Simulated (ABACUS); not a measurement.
# Electronic-structure run of MnS (part 2 of 3)

Continued. System: MnS (P6₃mc, 4 atoms in the cell). Method: Kohn-Sham DFT of a periodic cell, r2SCAN, SG15 ONCV 1.2 PBE, spin-polarised (ABACUS 3.10.1); cutoff 1523.84 eV, 5×5×3 k-mesh, fermi-dirac of 0.05 eV, collinear spins. The structure derives from a Materials Project entry.

Geometry of the input (Å; fractional positions):
```
3.9536  0.0000  0.0000
-1.9768  3.4239  0.0000
0.0000  0.0000  6.3425
Mn 0.6667  0.3333  0.4988
Mn 0.3333  0.6667  0.9988
S  0.3333  0.6667  0.6262
S  0.6667  0.3333  0.1262
```

### Output, continued
```
 PW ALGORITHM --------------- ION=   1  ELEC=   5--------------------------------
          total magnetism (Bohr mag/cell) = 9.99999643749
       absolute magnetism (Bohr mag/cell) = 10.0003923524
                        nelec for spin up = 25.9999982187
                      nelec for spin down = 16.0000017813

 Density error is 0.000365459752966
                          Error Threshold = 3.90427319132e-06
----------------------------------------------------------
     Energy           Rydberg                 eV
----------------------------------------------------------
 E_KohnSham     -439.4726722121      -5979.3324573708
 E_Harris       -439.3535226062      -5977.7113438155
 E_Fermi        0.6093557166         8.2907098547
----------------------------------------------------------

 PW ALGORITHM --------------- ION=   1  ELEC=   6--------------------------------
          total magnetism (Bohr mag/cell) = 9.99999772838
       absolute magnetism (Bohr mag/cell) = 10.0004638954
                        nelec for spin up = 25.9999988642
                      nelec for spin down = 16.0000011358

 Density error is 4.2399467991e-05
                          Error Threshold = 8.70142268967e-07
----------------------------------------------------------
     Energy           Rydberg                 eV
----------------------------------------------------------
 E_KohnSham     -439.4730458072      -5979.3375403932
 E_Harris       -439.5867326742      -5980.8843295723
 E_Fermi        0.6108725563         8.3113475169
----------------------------------------------------------

 PW ALGORITHM --------------- ION=   1  ELEC=   7--------------------------------
          total magnetism (Bohr mag/cell) = 9.9999975584
       absolute magnetism (Bohr mag/cell) = 10.0004648446
                        nelec for spin up = 25.9999987792
                      nelec for spin down = 16.0000012208

 Density error is 7.86491783322e-06
                          Error Threshold = 1.00951114264e-07
----------------------------------------------------------
     Energy           Rydberg                 eV
----------------------------------------------------------
 E_KohnSham     -439.4730936480      -5979.3381913001
 E_Harris       -439.5186921694      -5979.9585910120
 E_Fermi        0.6103426360         8.3041375813
----------------------------------------------------------

 PW ALGORITHM --------------- ION=   1  ELEC=   8--------------------------------
          total magnetism (Bohr mag/cell) = 9.99999770651
       absolute magnetism (Bohr mag/cell) = 10.0004576772
                        nelec for spin up = 25.9999988533
                      nelec for spin down = 16.0000011467

 Density error is 1.20116550157e-06
                          Error Threshold = 1.8725994841e-08
----------------------------------------------------------
     Energy           Rydberg                 eV
----------------------------------------------------------
 E_KohnSham     -439.4731000997      -5979.3382790797
 E_Harris       -439.4691039146      -5979.2839081922
 E_Fermi        0.6101400421         8.3013811504
----------------------------------------------------------

 PW ALGORITHM --------------- ION=   1  ELEC=   9--------------------------------
          total magnetism (Bohr mag/cell) = 9.99999766571
       absolute magnetism (Bohr mag/cell) = 10.0004603354
                        nelec for spin up = 25.9999988329
                      nelec for spin down = 16.0000011671

 Density error is 2.68242941864e-07
                          Error Threshold = 2.85991786089e-09
----------------------------------------------------------
     Energy           Rydberg                 eV
----------------------------------------------------------
 E_KohnSham     -439.4731018349      -5979.3383026886
 E_Harris       -439.4668346171      -5979.2530328159
 E_Fermi        0.6101401599         8.3013827531
----------------------------------------------------------

 PW ALGORITHM --------------- ION=   1  ELEC=  10--------------------------------
          total magnetism (Bohr mag/cell) = 9.99999769604
       absolute magnetism (Bohr mag/cell) = 10.0004587643
                        nelec for spin up = 25.999998848
                      nelec for spin down = 16.000001152

 Density error is 8.18089562066e-08
                          Error Threshold = 6.38673671104e-10
----------------------------------------------------------
     Energy           Rydberg                 eV
----------------------------------------------------------
 E_KohnSham     -439.4731019391      -5979.3383041067
 E_Harris       -439.4770880270      -5979.3925376146
 E_Fermi        0.6102328927         8.3026444474
----------------------------------------------------------

 PW ALGORITHM --------------- ION=   1  ELEC=  11--------------------------------
          total magnetism (Bohr mag/cell) = 9.99999769393
       absolute magnetism (Bohr mag/cell) = 10.0004588018
                        nelec for spin up = 25.999998847
                      nelec for spin down = 16.000001153

 Density error is 8.17683826859e-09
                          Error Threshold = 1.94783229063e-10
----------------------------------------------------------
     Energy           Rydberg                 eV
----------------------------------------------------------
 E_KohnSham     -439.4731020059      -5979.3383050154
 E_KS(sigma->0) -439.4731019555      -5979.3383043294
 E_Harris       -439.4744241121      -5979.3562931938
 E_band         -54.7085760815       -744.3483641754
 E_one_elec     -280.2834203363      -3813.4515715028
 E_Hartree      149.4438111008       2033.2873618064
 E_xc           -53.6313530460       -729.6919928754
 E_Ewald        -255.0021396235      -3469.4821010715
 E_entropy(-TS) -0.0000001008        -0.0000013721
 E_descf        0.0000000000         0.0000000000
 E_exx          0.0000000000         0.0000000000
 E_Fermi        0.6102277363         8.3025742909
----------------------------------------------------------

 charge density convergence is achieved
 final etot is -5979.338305 eV
 EFERMI = 8.3025742909 eV

 STATE ENERGY(eV) AND OCCUPATIONS    NSPIN == 2
SPIN UP :
 1/3 kpoint (Cartesian) = 0.0000 0.0000 0.0000 (11633 pws)
       1       -77.0470      0.0133333
       2       -77.0439      0.0133333
       3       -45.5430      0.0133333
       4       -45.5430      0.0133333
       5       -45.5420      0.0133333
       6       -45.5420      0.0133333
       7       -45.5388      0.0133333
       8       -45.5341      0.0133333
       9       -6.81198      0.0133333
      10       -6.07549      0.0133333
      11        1.82179      0.0133333
      12        2.31301      0.0133333
      13        2.35851      0.0133333
      14        2.35851      0.0133333
      15        2.55985      0.0133333
      16        2.55985      0.0133333
      17        3.71532      0.0133333
      18        3.71532      0.0133333
      19        3.95540      0.0133333
      20        3.95540      0.0133333
      21        4.18224      0.0133333
      22        6.68098      0.0133333
      23        6.68098      0.0133333
      24        7.74665      0.0133331
      25        7.79018      0.0133329
      26        7.79018      0.0133329
      27        9.29897    2.95389e-11
      28        10.9630    1.03913e-25
      29        14.0541    1.47253e-52
      30        14.0541    1.47253e-52
      31        14.6063    2.35185e-57
      32        15.3187    1.52769e-63
      33        15.3187    1.52769e-63
      34        15.6662    1.46362e-66
      35        17.2875    1.21133e-80
      36        17.2875    1.21133e-80

 2/3 kpoint (Cartesian) = -0.050587 0.029206 0.0000 (11624 pws)
       1       -77.0470      0.0800000
       2       -77.0439      0.0800000
       3       -45.5438      0.0800000
       4       -45.5432      0.0800000
       5       -45.5429      0.0800000
       6       -45.5422      0.0800000
       7       -45.5384      0.0800000
       8       -45.5343      0.0800000
       9       -6.61574      0.0800000
      10       -5.98879      0.0800000
      11        2.02828      0.0800000
      12        2.21481      0.0800000
      13        2.37498      0.0800000
      14        2.44225      0.0800000
      15        2.50085      0.0800000
      16        2.70105      0.0800000
      17        3.62747      0.0800000
      18        3.72774      0.0800000
      19        3.90186      0.0800000
      20        3.98133      0.0800000
      21        4.27428      0.0800000
      22        5.54380      0.0800000
      23        6.13845      0.0800000
      24        6.58605      0.0800000
      25        7.36868      0.0800000
      26        7.46767      0.0800000
      27        10.6580    2.78182e-22
      28        12.0095    5.07146e-34
      29        13.2589    7.13365e-45
      30        14.2829    9.09498e-54
      31        14.5738    2.70465e-56
      32        15.1032    6.81223e-61
      33        15.5695    6.07183e-65
      34        16.2259    1.20785e-70
      35        16.2933    3.13655e-71
      36        17.0621    6.58801e-78

 3/3 kpoint (Cartesian) = -0.10117 0.058413 0.0000 (11594 pws)
       1       -77.0469      0.0800000
       2       -77.0438      0.0800000
       3       -45.5452      0.0800000
       4       -45.5443      0.0800000
       5       -45.5436      0.0800000
       6       -45.5425      0.0800000
       7       -45.5378      0.0800000
       8       -45.5347      0.0800000
       9       -6.22460      0.0800000
      10       -5.88900      0.0800000
      11        1.87250      0.0800000
      12        2.08203      0.0800000
      13        2.54010      0.0800000
      14        2.58054      0.0800000
      15        2.73268      0.0800000
      16        3.00243      0.0800000
      17        3.70750      0.0800000
      18        3.85802      0.0800000
      19        3.87388      0.0800000
      20        4.02430      0.0800000
      21        4.30280      0.0800000
      22        4.61643      0.0800000
      23        5.11753      0.0800000
      24        5.28634      0.0800000
      25        6.46693      0.0800000
      26        6.90128      0.0800000
      27        11.5669    3.54264e-30
      28        11.9306    2.45726e-33
      29        12.6083    3.18996e-39
      30        14.4903    1.43614e-55
      31        14.5167    8.47502e-56
      32        15.9280    4.67213e-68
      33        16.2046    1.85012e-70
      34        17.9208    2.29275e-85
      35        18.4437        0.00000
      36        19.2501        0.00000

SPIN DOWN :
 1/3 kpoint (Cartesian) = 0.0000 0.0000 0.0000 (11633 pws)
       1       -72.6843      0.0133333
       2       -72.6787      0.0133333
       3       -39.1616      0.0133333
       4       -39.1548      0.0133333
       5       -39.1526      0.0133333
       6       -39.1526      0.0133333
       7       -39.1511      0.0133333
       8       -39.1511      0.0133333
       9       -6.50838      0.0133333
      10       -5.76911      0.0133333
      11        2.38462      0.0133333
      12        4.57198      0.0133333
      13        4.57198      0.0133333
      14        4.59504      0.0133333
      15        4.61576      0.0133333
      16        4.61576      0.0133333
      17        9.65373    2.44885e-14
      18        9.65373    2.44885e-14
      19        9.90193    1.71049e-16
      20        10.3113    4.75629e-20
      21        10.3113    4.75629e-20
      22        10.4403    3.60423e-21
      23        11.3216    7.98218e-29
      24        11.3216    7.98218e-29
      25        12.1259    8.23259e-36
      26        12.4849    6.28095e-39
      27        12.4849    6.28095e-39
      28        12.6999    8.52398e-41
      29        15.3134    1.69845e-63
      30        15.3134    1.69845e-63
      31        15.7228    4.71745e-67
      32        16.5797    1.70148e-74
      33        16.5797    1.70147e-74
      34        16.7776    3.24607e-76
      35        18.8775        0.00000
      36        18.8775        0.00000

 2/3 kpoint (Cartesian) = -0.050587 0.029206 0.0000 (11624 pws)
       1       -72.6843      0.0800000
       2       -72.6786      0.0800000
       3       -39.1610      0.0800000
       4       -39.1552      0.0800000
       5       -39.1540      0.0800000
       6       -39.1531      0.0800000
       7       -39.1526      0.0800000
       8       -39.1514      0.0800000
       9       -6.31269      0.0800000
      10       -5.68127      0.0800000
      11        2.69269      0.0800000
      12        3.80655      0.0800000
      13        4.02211      0.0800000
      14        4.46117      0.0800000
      15        4.59468      0.0800000
      16        4.65341      0.0800000
      17        9.21171    1.01487e-09
      18        9.60428    3.95037e-13
      19        9.64664    1.69306e-13
      20        10.4384    2.24797e-20
      21        10.4745    1.09094e-20
      22        10.9294    1.22111e-24
      23        11.0622    8.57771e-26
      24        11.5001    1.34783e-29
      25        11.7718    5.87988e-32
      26        12.1860    1.48704e-35
      27        12.1972    1.18678e-35
      28        13.6927    1.21647e-48
      29        14.4560    2.85425e-55
      30        15.6796    6.70964e-66
      31        15.8134    4.62387e-67
      32        16.5436    2.10138e-73
      33        16.8468    4.88480e-76
      34        17.4506    2.78232e-81
      35        17.9372    1.64953e-85
      36        18.6182        0.00000

 3/3 kpoint (Cartesian) = -0.10117 0.058413 0.0000 (11594 pws)
       1       -72.6842      0.0800000
       2       -72.6785      0.0800000
       3       -39.1596      0.0800000
       4       -39.1564      0.0800000
       5       -39.1563      0.0800000
       6       -39.1550      0.0800000
       7       -39.1537      0.0800000
       8       -39.1520      0.0800000
       9       -5.91931      0.0800000
      10       -5.58043      0.0800000
      11        2.79360      0.0800000
      12        3.20988      0.0800000
      13        3.42350      0.0800000
      14        4.36031      0.0800000
      15        4.41707      0.0800000
      16        4.62557      0.0800000
      17        8.86165    1.11442e-06
      18        9.30257    1.64893e-10
      19        9.97977    2.16330e-16
      20        10.1017    1.88705e-17
      21        10.2387    1.21998e-18
      22        10.6056    7.93607e-22
      23        10.6301    4.86081e-22
      24        10.9334    1.12617e-24
      25        11.4889    1.68670e-29
      26        11.5666    3.56841e-30
      27        13.2595    7.03838e-45
      28        13.8068    1.24232e-49
      29        14.6499    5.90137e-57
      30        15.7924    7.04124e-67
      31        16.1299    8.23624e-70
      32        17.3989    7.81769e-81
      33        17.5428    4.39981e-82
      34        19.3247        0.00000
      35        19.5887        0.00000
      36        20.2014        0.00000

------------------------------------------------------------------------------------------
 TOTAL-FORCE (eV/Angstrom)
------------------------------------------------------------------------------------------
                       Mn1         0.0000000000         0.0000000000         0.3301771914
                       Mn2         0.0000000000         0.0000000000         0.3301771914
                        S1         0.0000000000         0.0000000000        -0.3301771914
                        S2         0.0000000000         0.0000000000        -0.3301771914
------------------------------------------------------------------------------------------

----------------------------------------------------------------
 TOTAL-STRESS (KBAR)
----------------------------------------------------------------
        35.2614528633        -0.0000000000         0.0000000000
         0.0000000000        35.2614528640         0.0000000000
         0.0000000000         0.0000000000        64.0879314440
----------------------------------------------------------------
 TOTAL-PRESSURE: 44.870279 KBAR

 --------------------------------------------
 !FINAL_ETOT_IS -5979.3383050154425291 eV
 --------------------------------------------
```

### Standard output
```
ABACUS v3.10.1

               Atomic-orbital Based Ab-initio Computation at UStc

 dft_functional readin is: MGGA_X_R2SCAN+MGGA_C_R2SCAN
 dft_functional in pseudopot file is: PBE
 Please make sure this is what you need
 dft_functional readin is: MGGA_X_R2SCAN+MGGA_C_R2SCAN
 dft_functional in pseudopot file is: PBE
 Please make sure this is what you need

%%%%%%%%%%%%%%%%%%%%%%%%%%%%%%%%%%%%%%%%%%%%%%%%%%%%%%%%%%%%%%%%%%%%%%%%%%%%%%%%%%%%%%%%%%%%%%%%%%%%%%%%%
 Warning: the number of valence electrons in pseudopotential > 7 for Mn: [Ar] 3d5 4s2
 Pseudopotentials with additional electrons can yield (more) accurate outcomes, but may be less efficient.
 If you're confident that your chosen pseudopotential is appropriate, you can safely ignore this warning.
%%%%%%%%%%%%%%%%%%%%%%%%%%%%%%%%%%%%%%%%%%%%%%%%%%%%%%%%%%%%%%%%%%%%%%%%%%%%%%%%%%%%%%%%%%%%%%%%%%%%%%%%%

 UNIFORM GRID DIM        : 54 * 54 * 81
 UNIFORM GRID DIM(BIG)   : 54 * 54 * 81
func,idMGGA_X_R2SCAN 497
func,idMGGA_C_R2SCAN 498
 ---------------------------------------------------------
 Self-consistent calculations for electrons
 ---------------------------------------------------------
 SPIN    KPOINTS         PROCESSORS  THREADS
 2       20              4           4
 ---------------------------------------------------------
 Use plane wave basis
 ---------------------------------------------------------
 ELEMENT NATOM       XC
 Mn      2
 S       2
 ---------------------------------------------------------
 Initial plane wave basis and FFT box
 ---------------------------------------------------------
 -------------------------------------------
 SELF-CONSISTENT :
 -------------------------------------------
 START CHARGE      : atomic
 ITER      TMAG       AMAG        ETOT/eV          EDIFF/eV         DRHO         DKIN
 DA1      9.96e+00   9.96e+00  -5.97834650e+03   0.00000000e+00   2.0246e-01   1.0589e+00
 DA2      1.00e+01   1.00e+01  -5.97826792e+03   7.85780161e-02   5.5502e-02   7.0862e-01
 DA3      1.00e+01   1.00e+01  -5.97912472e+03  -8.56798047e-01   1.2373e-02   2.0996e-01
 DA4      1.00e+01   1.00e+01  -5.97931489e+03  -1.90164910e-01   1.6398e-03   5.8387e-02
 DA5      1.00e+01   1.00e+01  -5.97933246e+03  -1.75715327e-02   3.6546e-04   4.0080e-02
 DA6      1.00e+01   1.00e+01  -5.97933754e+03  -5.08302242e-03   4.2399e-05   1.4280e-02
 DA7      1.00e+01   1.00e+01  -5.97933819e+03  -6.50906917e-04   7.8649e-06   4.2484e-03
 DA8      1.00e+01   1.00e+01  -5.97933828e+03  -8.77795301e-05   1.2012e-06   2.4748e-03
 DA9      1.00e+01   1.00e+01  -5.97933830e+03  -2.36089256e-05   2.6824e-07   6.0368e-04
 DA10     1.00e+01   1.00e+01  -5.97933830e+03  -1.41809441e-06   8.1809e-08   3.4037e-04
 DA11     1.00e+01   1.00e+01  -5.97933831e+03  -9.08743049e-07   8.1768e-09   3.3369e-04
----------------------------------------------------------------
 TOTAL-STRESS (KBAR)
----------------------------------------------------------------
        35.2614528633        -0.0000000000         0.0000000000
         0.0000000000        35.2614528640         0.0000000000
         0.0000000000         0.0000000000        64.0879314440
----------------------------------------------------------------
 TOTAL-PRESSURE: 44.870279 KBAR
```

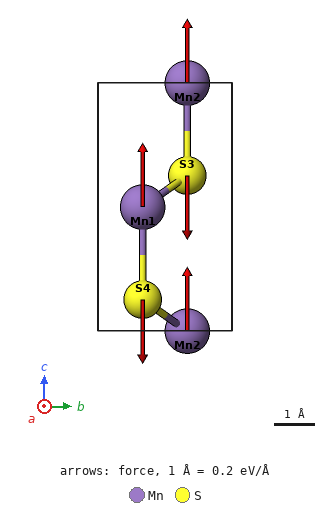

Figure 1. Forces on the atoms as red arrows (ball-and-stick view of the cell of the calculation, along the a axis; atoms are numbered from 1 in the order of the input). The largest act on Mn1, Mn2 (0.33 eV/Å); S3, S4 (0.33 eV/Å). The geometry is not a stationary point of this energy.
